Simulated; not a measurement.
# Ta$_{8}$NO$_{19}$ (cell with a defect): what the fields show

Input

```
crystal:
  lattice:
    - [7.6787604984, 0.0, -0.0547782483]
    - [0.0, 7.7196492013, 0.0]
    - [-1.8645332644, -3.8598246007, 6.5173206419]
  atoms:
    - { symbol: Ta, position: [0.3231828415, 0.396077367, 0.792154734], spin: 0.333 }
    - { symbol: Ta, position: [0.3231828415, 0.896077367, 0.792154734], spin: 0.333 }
    - { symbol: Ta, position: [0.8231828415, 0.396077367, 0.792154734] }
    - { symbol: Ta, position: [0.8231828415, 0.896077367, 0.792154734] }
    - { symbol: Ta, position: [0.1768171585, 0.603922633, 0.207845266] }
    - { symbol: Ta, position: [0.1768171585, 0.103922633, 0.207845266] }
    - { symbol: Ta, position: [0.6768171585, 0.603922633, 0.207845266] }
    - { symbol: Ta, position: [0.6768171585, 0.103922633, 0.207845266] }
    - { symbol: "N", position: [0.3252726008, 0.6495345274, 0.7990690548], spin: 0.333 }
    - { symbol: O, position: [0.3252726008, 0.1495345274, 0.7990690548] }
    - { symbol: O, position: [0.8252726008, 0.6495345274, 0.7990690548] }
    - { symbol: O, position: [0.8252726008, 0.1495345274, 0.7990690548] }
    - { symbol: O, position: [0.1747273992, 0.3504654726, 0.2009309452] }
    - { symbol: O, position: [0.1747273992, 0.8504654726, 0.2009309452] }
    - { symbol: O, position: [0.6747273992, 0.3504654726, 0.2009309452] }
    - { symbol: O, position: [0.6747273992, 0.8504654726, 0.2009309452] }
    - { symbol: O, position: [0.0927510074, 0.9351474114, 0.8702948228] }
    - { symbol: O, position: [0.0927510074, 0.4351474114, 0.8702948228] }
    - { symbol: O, position: [0.5927510074, 0.9351474114, 0.8702948228] }
    - { symbol: O, position: [0.5927510074, 0.4351474114, 0.8702948228] }
    - { symbol: O, position: [0.4072489926, 0.0648525886, 0.1297051772] }
    - { symbol: O, position: [0.4072489926, 0.5648525886, 0.1297051772] }
    - { symbol: O, position: [0.9072489926, 0.0648525886, 0.1297051772] }
    - { symbol: O, position: [0.9072489926, 0.5648525886, 0.1297051772] }
    - { symbol: O, position: [0.25, 0.75, 0.5] }
    - { symbol: O, position: [0.25, 0.25, 0.5] }
    - { symbol: O, position: [0.75, 0.75, 0.5] }
    - { symbol: O, position: [0.75, 0.25, 0.5] }
  host:
    lattice:
      - [3.8393802492, 0.0, -0.0273891241]
      - [0.0, 3.8598246007, 0.0]
      - [-1.8645332644, 0.0, 6.5173206419]
    atoms:
      - { symbol: Ta, position: [0.646365683, 0.0, 0.792154734] }
      - { symbol: Ta, position: [0.353634317, 0.0, 0.207845266] }
      - { symbol: O, position: [0.6505452015, 0.5, 0.7990690548] }
      - { symbol: O, position: [0.3494547985, 0.5, 0.2009309452] }
      - { symbol: O, position: [0.1855020149, 0.0, 0.8702948228] }
      - { symbol: O, position: [0.8144979851, 0.0, 0.1297051772] }
      - { symbol: O, position: [0.5, 0.0, 0.5] }
basis:
  ecutwfc: 420
  xc_grid: 2
kpoints:
  mp_grid: { grid: [2, 2, 2], shift: [0.0, 0.0, 0.0] }
hamiltonian:
  xc: pbesol
scf:
  occupations: { method: gaussian, width: 0.01 }
output:
  forces: true
  stress: false
  eigenvalues: true
  populations: true
  charged_corrections: { defect_position: [0.3252726, 0.64953453, 0.79906905] }
  write_density: true
  write_potential: true
  elf: true
  volumetric_format: npy
magnetization:
  spin_polarized: true
relax:
  adjacent_minimum: "off"
  f_tol: 0.025
  max_steps: 45
```

Run with:

```sh
dft run input.yaml --threads 4 --pin off --max-ram 10240MiB --backend cpu --events-out ev --progress --plain --runs-dir out
```

The fields are those of the run's last geometry, not of the input's.

Spin-polarised.

Method: DFT PBEsol, scalar-relativistic, plane waves, PAW.

In a PAW calculation such maps are meaningful between the atoms, not at the nuclei.

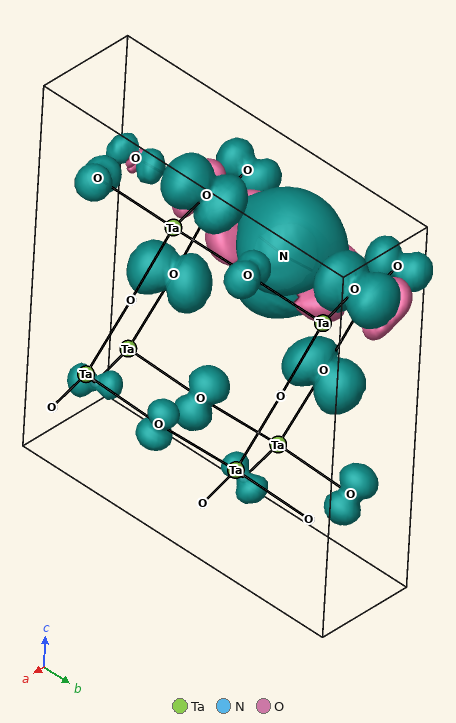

Figure 1. Isosurfaces of the magnetisation density (up minus down) at +0.005 (teal) and −0.005 e/Å³ (pink), seen slightly off an axis. Sticks mark near contacts.

### Where is the spin, and how is it ordered?

The spin density sits on N: +0.6 μB in one cell of 28 atoms, with smaller moments on other sites: O (up to +0.05 μB): with much of the spin spread outside that site. The cell of the calculation (28 atoms) carries 1.0 μB of net spin moment.

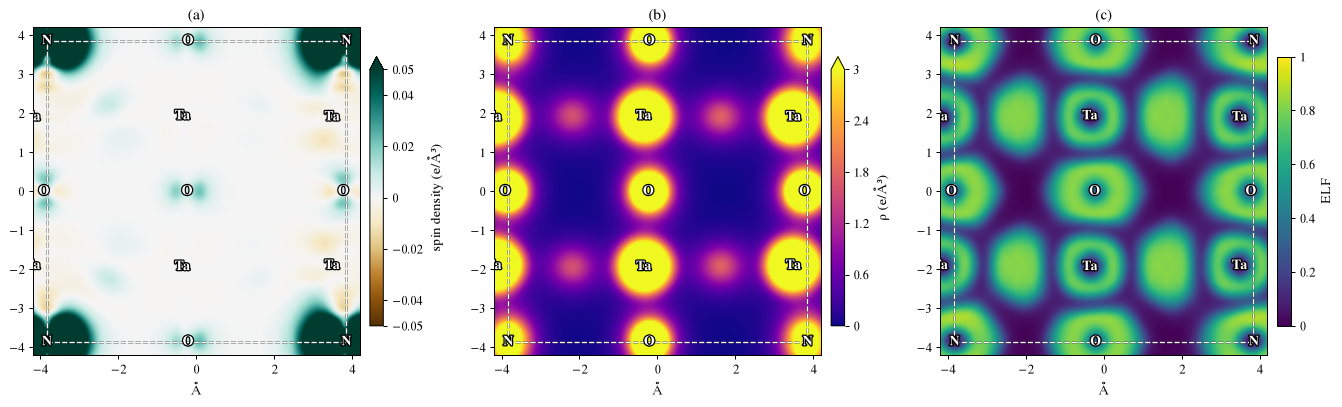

Figure 2. (a) spin density; (b) valence charge density (pseudo); (c) ELF on the (001) plane of the calculation cell.

### Describe what can be read from this map.

- Atoms in the plane: Ta, N and O.
- Atoms just off the plane (O, 0.6 Å away) can leave unmarked features too.
- Ta–O (1.93 Å): ρ at the midpoint is about 1.1 e/Å³; the ELF peaks at about 0.80 in the valence shell of O, 0.6 Å from its nucleus, and drops to about 0.25 between the two atoms (no shared electron pair shows on this line).
- Ta–N (1.99 Å): the density is about 1 e/Å³ at the midpoint; the ELF peaks at about 0.90 in the valence shell of N, 0.6 Å from its nucleus, and is about 0.30 at the midpoint.
- Between the atoms the lowest density in this plane is 0.02 e/Å³.
- The features right at Ta lie inside the PAW spheres, where the map follows smoothed inner orbitals and isn't to be read closely.

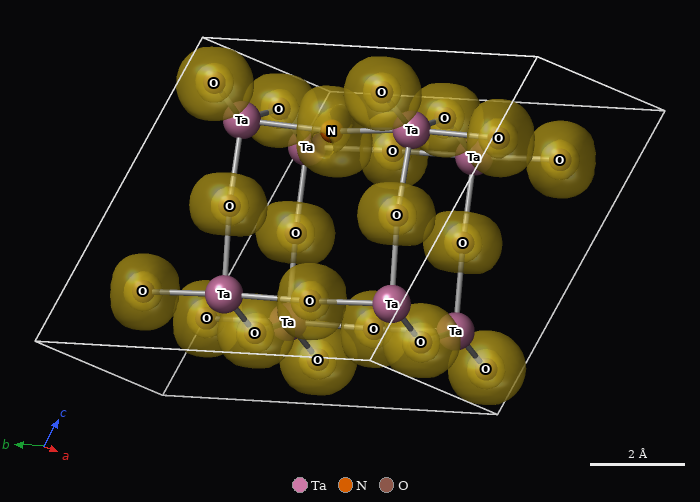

Figure 3. Isosurface of the electron localisation function at 0.75 (yellow), seen at an oblique angle. Only the valence region is drawn (cores and ρ < 0.01 e/Å³ removed). Sticks mark near contacts.

### Identify the bonds, lone pairs and shells in this picture.

The surface consists of one region wrapped around N (its valence shell) and 19 regions wrapped around O (the valence shell of each), counted in one cell of 28 atoms. Any copies at cell faces, edges or corners count once. Along the contacts the grid gives the following. Ta–O (1.90 Å): the ELF peaks at about 0.80 in the valence shell of O, 0.6 Å from its nucleus, and drops to about 0.25 between the two atoms: no shared electron pair shows on this line.

### Metal or insulator at this level of theory?

It is gapped, with a Kohn–Sham gap of 0.44 eV on the k-point mesh (the band edges may lie off the mesh, which would make the gap smaller).

The PBEsol relaxation behind this (28 atoms in its input) took 6.8 min on 4 threads of Arm Neoverse V1, with a peak memory of 1.6 GiB. The machine was shared, so the time is rough. The program was a development build.
